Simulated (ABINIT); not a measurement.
# Run report: GaN, geometry relaxation (part 4 of 4)

GaN (P6₃mc, 4 atoms in the cell); Kohn-Sham DFT of a periodic cell, LDA, PseudoDojo NC SR LDA v0.4.1 standard, no spin polarisation (ABINIT 10.8.3); cutoff 979.61 eV, 8×8×4 k-mesh, fermi-dirac of 0.05 eV. The structure derives from an entry of the Crystallography Open Database.

Geometry of the input (Å; fractional positions):
```
3.1800  0.0000  0.0000
-1.5900  2.7540  0.0000
0.0000  0.0000  5.1660
Ga 0.6667  0.3333  0.5000
Ga 0.3333  0.6667  0.0000
N  0.6667  0.3333  0.8750
N  0.3333  0.6667  0.3750
```

### Trajectory as extended XYZ, continued
```
4
Lattice="3.1504 0.0000 0.0000 -1.5752 2.7283 0.0000 0.0000 0.0000 5.1359" Properties=species:S:1:pos:R:3:forces:R:3 step=4 energy=-4722.49697
Ga    1.5752    0.9094    2.5643    0.0000   0.0000  -0.0003
Ga    0.0000    1.8189   -0.0036    0.0000   0.0000  -0.0003
N     1.5752    0.9094    4.4975    0.0000   0.0000   0.0003
N     0.0000    1.8189    1.9296    0.0000   0.0000   0.0003
4
Lattice="3.1503 0.0000 0.0000 -1.5752 2.7283 0.0000 0.0000 0.0000 5.1357" Properties=species:S:1:pos:R:3:forces:R:3 step=5 energy=-4722.49697
Ga    1.5752    0.9094    2.5642    0.0000   0.0000   0.0001
Ga    0.0000    1.8188   -0.0036    0.0000   0.0000   0.0001
N     1.5752    0.9094    4.4974    0.0000   0.0000  -0.0001
N     0.0000    1.8188    1.9295    0.0000   0.0000  -0.0001
4
Lattice="3.1503 0.0000 0.0000 -1.5752 2.7283 0.0000 0.0000 0.0000 5.1356" Properties=species:S:1:pos:R:3:forces:R:3 step=6 energy=-4722.49697
Ga    1.5752    0.9094    2.5642    0.0000   0.0000  -0.0001
Ga    0.0000    1.8189   -0.0036    0.0000   0.0000  -0.0001
N     1.5752    0.9094    4.4973    0.0000   0.0000   0.0001
N     0.0000    1.8189    1.9295    0.0000   0.0000   0.0001
```

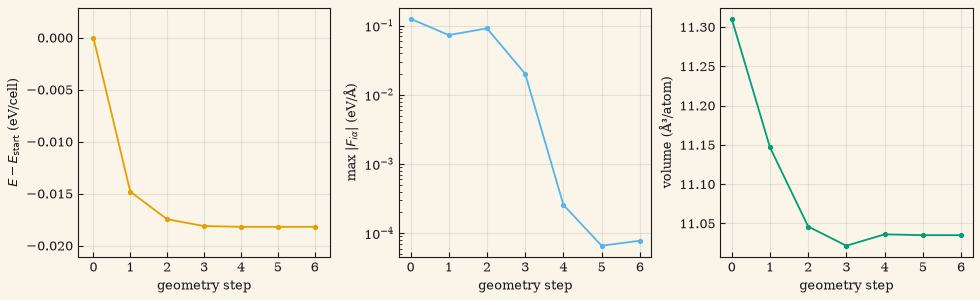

**Figure 1.** Progress of the relaxation, step by step (steps are counted from 0).

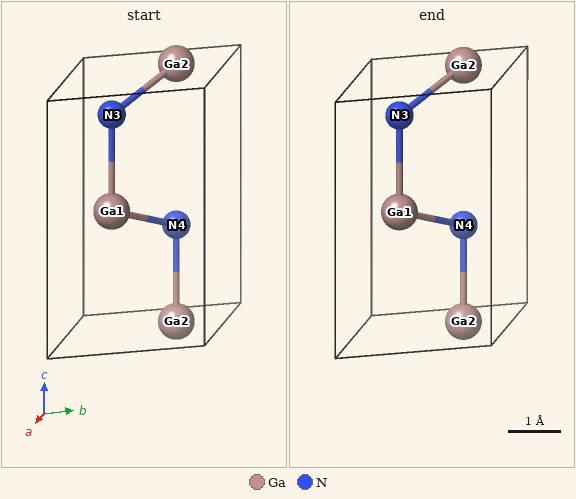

**Figure 2.** Before (left) and after (right) the relaxation, at one scale (ball-and-stick view of the cell of the calculation, seen slightly off an axis). Over 6 geometry steps the energy falls by 18.2 meV per cell of the calculation. Largest force component: 0.13 eV/Å at the start, under 0.0001 eV/Å at the end. No atom moves by more than 0.005 Å relative to the cell. The volume changes by −2.4 %, with a = b 3.180 → 3.150 Å (−0.9 %), c 5.166 → 5.136 Å (−0.6 %). Distances before and after: Ga1–N4 1.946 → 1.926 Å, Ga1–N3 1.937 → 1.933 Å. The space group stays P6_3mc (No. 186). (Atoms are counted from 1 in the order of the input.)

The LDA cell relaxation behind this (4 atoms in its input) took 8.1 min (wall time) on one thread of Arm Neoverse V2. The command was `abinit run.abi > log 2>&1`. The host was shared with other jobs, which can slow a run.
